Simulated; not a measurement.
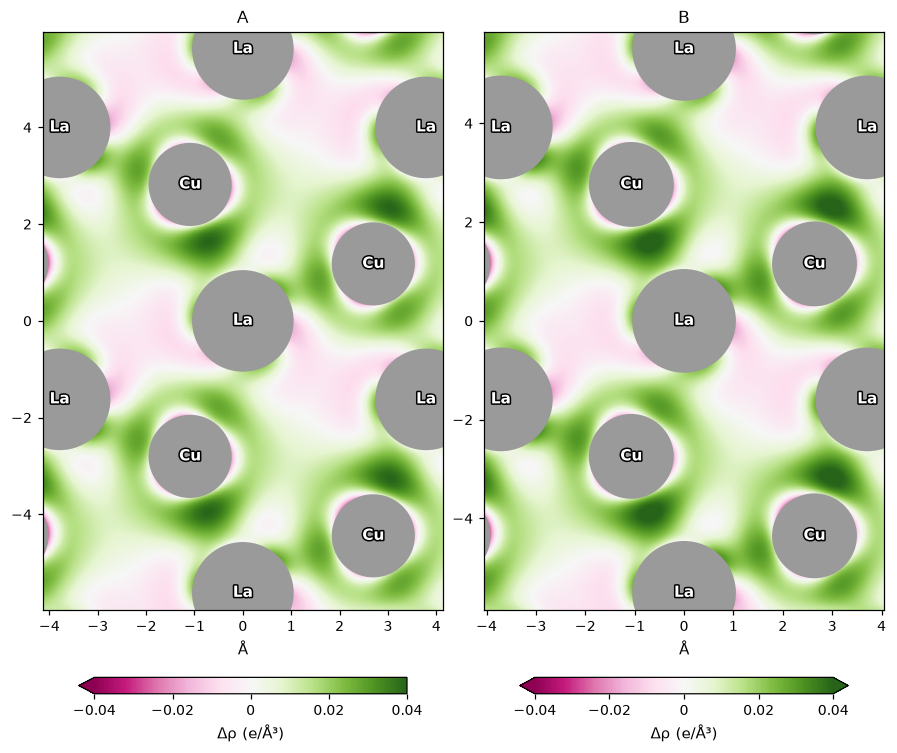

LaCu: deformation density on the (010) plane of the conventional cell at two volumes, with the same fractional coordinates and one colour scale. Grey discs cover the cores. Panel B has 94 % of the volume of panel A.

Space group Pnma. The cell comes from a database of computed structures, not from a measurement.

All numbers below come from DFT PBE, scalar-relativistic, plane waves, PAW.

> What changes between the database cell and the scaled one?

From A to B, Cu–La goes from 2.94 to 2.88 Å, and Δρ at its midpoint from +0.02 to +0.03 e/Å³. The pressure is 0.8 GPa in A and 4.7 GPa in B. The rearranged charge is 0.22 e an atom in A and 0.23 e in B.

Run times: 2.8 min (base cell) and 2.7 min (scaled cell), on 2 threads of Arm Neoverse N1, with other jobs on the host.
